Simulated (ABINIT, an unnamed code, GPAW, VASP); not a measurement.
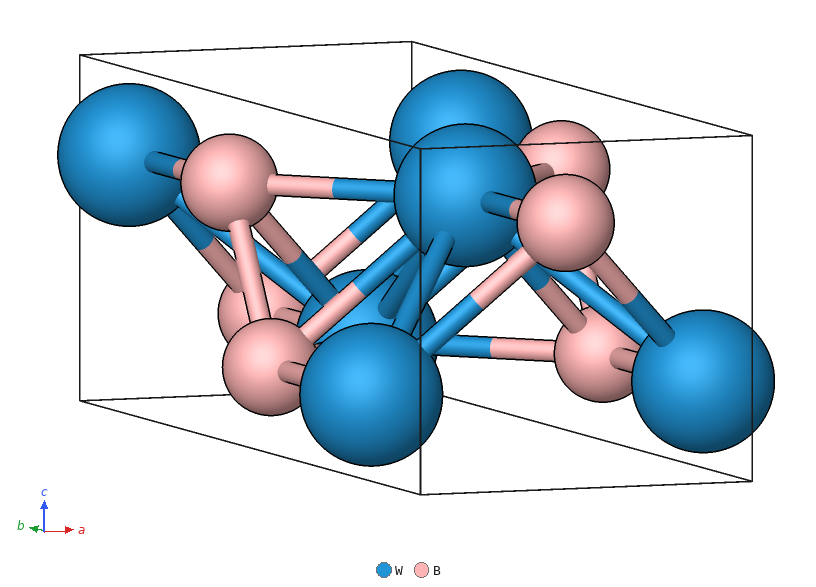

BW, space group Cmcm (No. 63), a = 3.162 Å, b = 8.482 Å, c = 3.095 Å, α = 90.00°, β = 90.00°, γ = 90.00° (10.38 Å³/atom). The image is a ball-and-stick drawing of a crystal, viewed slightly off an axis. The conventional unit cell is outlined; an atom on or near a face, edge or corner is repeated at each equivalent position. The cell is a structure listed in the Materials Project. It needn't be the stable form of this composition.

The cell was scaled uniformly, at fixed shape and fractional positions, in four programs or potential sets. Alike in all runs: functional PBE; k mesh 9 × 9 × 9 on the run's cell of 4 atoms; occupations fermi-dirac, width 0.05 eV; no spin polarisation; no spin-orbit coupling.

Energies from GPAW (PAW data 1.2.1):

```tsv
volume (Å³/atom)	E − E(lowest point) (meV/atom)
9.754	61.32
9.961	29.91
10.169	9.95
10.376	0.32
10.584	0.00
10.791	8.09
10.999	23.78
```

Q: Fit a third-order Birch-Murnaghan equation of state to these points.

A: V0 = 10.49 Å³/atom, B0 = 344 GPa and B0′ = 4.2. V0 lies 1.1 % above the volume of the cell as given.

The same fit in all programs:

```tsv
program	V0 (Å³/atom)	B0 (GPa)	B0′
GPAW (PAW data 1.2.1)	10.49	344	4.2
VASP (PBE potentials, release 64 W_sv, B)	?	?	?
ABINIT (JTH PAW PBE v2.0)	10.51	343	4.2
unnamed code (unnamed-code PAW soft_1)	10.49	343	4.2
```

Q: Estimate the row of VASP (PBE potentials, release 64 W_sv, B).

A: V0 = 10.51 Å³/atom, B0 = 343 GPa and B0′ = 4.2. The other rows span 10.49 to 10.51 Å³/atom and 343 to 344 GPa.

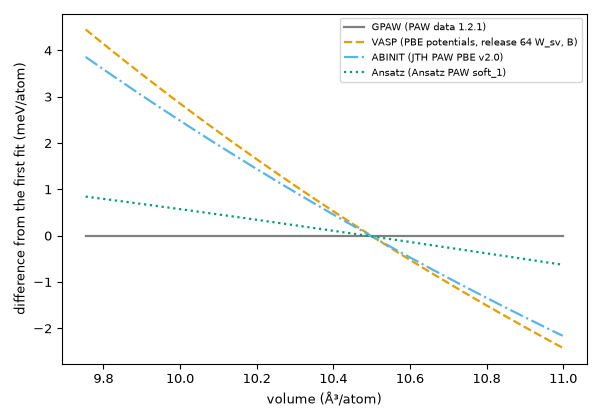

Each fitted curve, counted from its own minimum, less that of GPAW (PAW data 1.2.1). With one functional throughout, the spread comes from potentials, basis sets and numerical settings; B0′ is uncertain by a few tenths over so narrow a range.

Caveat: the cell was scaled at fixed shape and fractional positions, which overstates the stiffness of a crystal with free parameters, most of all of layers and chains.

Time and hardware:

|  | GPAW | VASP | ABINIT | unnamed code |
| --- | --- | --- | --- | --- |
| wall time | – | – | – | 24 s |
| run on | 4 cores (one MPI rank each) | 1 core | 1 thread | 1 thread |
| processor | Intel Xeon Platinum 8259CL (Skylake/Cascade Lake) | Intel Xeon Platinum 8488C (Sapphire Rapids) | Arm Neoverse V1 | Intel Xeon at 2.3 GHz |
| launch command | `OMP_NUM_THREADS=1 mpirun -n 4 gpaw python run.py` | `mpirun -np 1 vasp_std > vasp.out` | `abinit run.abi > log 2>&1` | not recorded |

Timed once on a host shared with other jobs, which can slow it. Covers the whole scan over volumes. The unnamed code was a development build.
